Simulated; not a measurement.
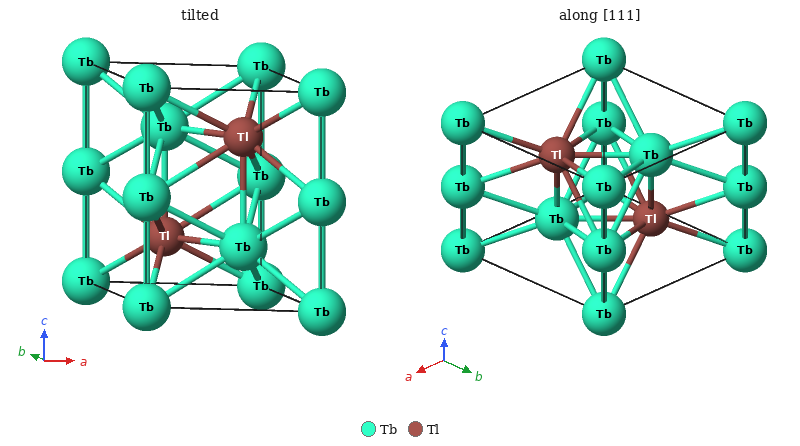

The crystal in a ball-and-stick representation, seen slightly off an axis and along [111]. Lines trace the edges of the conventional unit cell. Cell: a = 5.338 Å, b = 5.338 Å, c = 6.660 Å, α = 90.00°, β = 90.00°, γ = 120.00°.

The solid is Tb2Tl. The structure has P6_3/mmc (No. 194) symmetry and a primitive hexagonal lattice. In terms of structure types, this is Ni₂In type. The cell comprises 2 formula units: 4 Tb, 2 Tl. Each Tl has eleven Tb at about 3.1 to 3.5 Å. Tb takes two kinds of site: 2a with eight Tb and six Tl (about 3.3 to 3.5 Å to Tb, 3.5 Å to Tl); 2d with six Tb and five Tl (about 3.5 Å to Tb, 3.1 to 3.3 Å to Tl). The bonds build a three-dimensional framework.

The geometry is that of a structure as deposited in the Crystallography Open Database, scaled to 98.5 % of the listed volume, without relaxation. It was run through an electronic-structure code as a DFT input.

Run time: the run behind this (6 atoms in its input) needed 3.2 min (wall time) on 2 threads (processor not recorded). The program was a development build.
